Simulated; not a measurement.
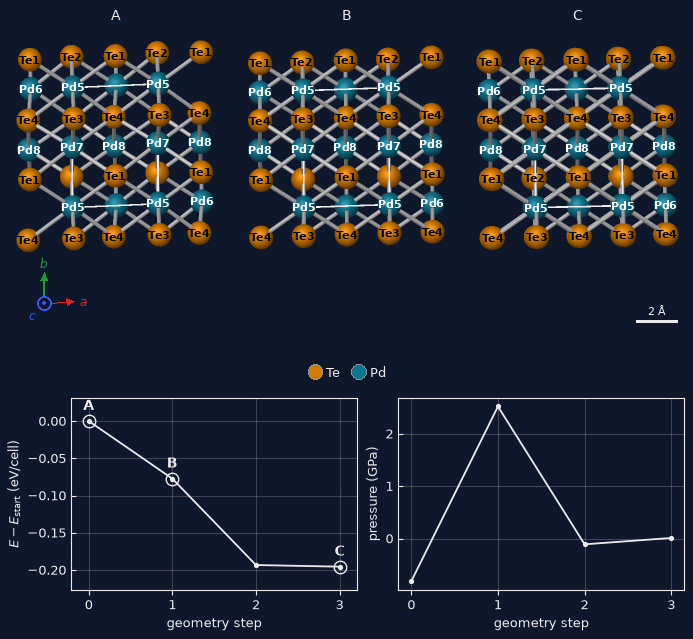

Frames of a relaxation of solid TePd (set up in P1) (coarse preliminary run), marked on the history of the run. A ball-and-stick model of the cell of the calculation, seen along the c axis.

Method: DFT PBE, scalar-relativistic, plane waves, PAW. Settings: plane-wave cutoff 420 eV; k-point mesh 6 × 4 × 4; occupations gaussian; smearing width 0.2 eV; no spin polarisation; cell and atoms relaxed; force threshold 0.025 eV/Å; at most 60 steps.

### What happens along the run?

The run was cut off at its time limit before it had confirmed the relaxation, so the last structure need not be the relaxed one. Te3 moves most relative to the cell: 0.11 Å along [−2 1 −1]. Largest moves by element: Te 0.11 Å, Pd 0.08 Å. The volume changes by −1.7 %, with a 4.182 → 4.238 Å (+1.3 %), b 5.851 → 5.741 Å (−1.9 %), c 7.348 → 7.258 Å (−1.2 %), α 89.9° → 90.0°, β 91.4° → 90.0°, γ 87.5° → 89.9°. Near-neighbour distances that change, for instance: Te3–Pd8 2.601 → 2.828 Å, Te4–Pd5 2.972 → 2.831 Å, Te3–Pd5 2.937 → 2.815 Å, Te2–Pd5 2.905 → 2.815 Å. Among the angles between lasting bonds that change: Te3–Pd6–Te4 88.8° → 96.2°, Pd6–Te4–Pd7 134.8° → 128.7°, Pd6–Te3–Pd8 135.1° → 129.5°. The space group (tolerance 0.01 Å) goes from P1 (No. 1) to Cmcm (No. 63). After 3 geometry steps the energy has fallen by 0.196 eV per cell of the calculation. Largest force component: 0.84 eV/Å at the start, 0.002 eV/Å at the end. The pressure goes from −0.82 to 0.01 GPa. From step 0 to 1: Te3 moves most (0.19 Å), volume −3.7 %, energy −77.4 meV per cell of the calculation. From step 1 to 3: Te3 moves most (0.08 Å), volume +2.1 %, energy −0.118 eV per cell of the calculation.
